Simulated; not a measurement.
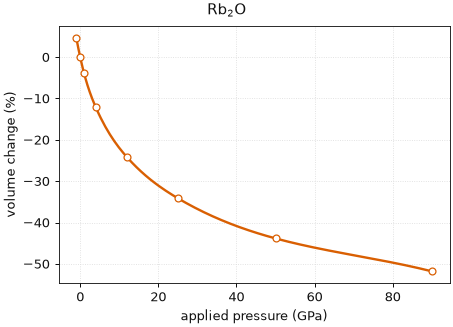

The picture above shows the volume change against applied pressure for Rb₂O, space group Fm-3m (No. 225).

Starting cell:
```
CELL_PARAMETERS angstrom
0.00000 3.43430 3.43430
3.43430 0.00000 3.43430
3.43430 3.43430 0.00000
ATOMIC_POSITIONS crystal
Rb 0.25000 0.25000 0.25000
Rb 0.75000 0.75000 0.75000
O 0.00000 0.00000 0.00000
```

Calculation: volume, enthalpy and cell of a crystal along a series of hydrostatic pressures at zero temperature, keeping its symmetry; changes are against the given cell; the k mesh follows the cell and the gap; plane waves with PAW datasets, Γ-centred k mesh; energies extrapolated to zero smearing. Level: PBE, no spin polarisation.

- wave cutoff: 420 eV
- occupations: Gaussian
- k mesh at zero pressure: 8×8×8
- smearing width at zero pressure: 0.02 eV

From this curve and the settings, what does the calculation give for the band gap, change of a and enthalpy change at the same points?

The band gap stays open and runs from 1.190 eV at applied pressure −1 GPa to 2.835 eV at 90 GPa, with its largest value, 2.865 eV, at 50 GPa. The change of a falls from 1.54 % at applied pressure −1 GPa to −21.59 % at 90 GPa. The enthalpy change rises from −0.17 eV/atom at applied pressure −1 GPa to 9.30 eV/atom at 90 GPa.

| applied pressure (GPa) | band gap (eV) | change of a (%) | enthalpy change (eV/atom) |
| --- | --- | --- | --- |
| −1 | 1.190 | 1.54 | −0.17 |
| 0 | 1.323 | 0.00 | 0.00 |
| 1 | 1.447 | −1.33 | 0.17 |
| 4 | 1.745 | −4.23 | 0.63 |
| 12 | 2.312 | −8.83 | 1.72 |
| 25 | 2.822 | −12.99 | 3.26 |
| 50 | 2.865 | −17.50 | 5.81 |
| 90 | 2.835 | −21.59 | 9.30 |

Note: far from the equilibrium volume.

Timing: 8 timed runs behind this (inputs of 3 atoms) took 4.8 to 16 s of wall time each (median 12 s), on 1 to 4 threads of Arm Neoverse V1 (where recorded). For example: PBE cell relaxation, 4.8 s on 4 threads. Some hosts were shared, so the times are rough. The program was a development build.
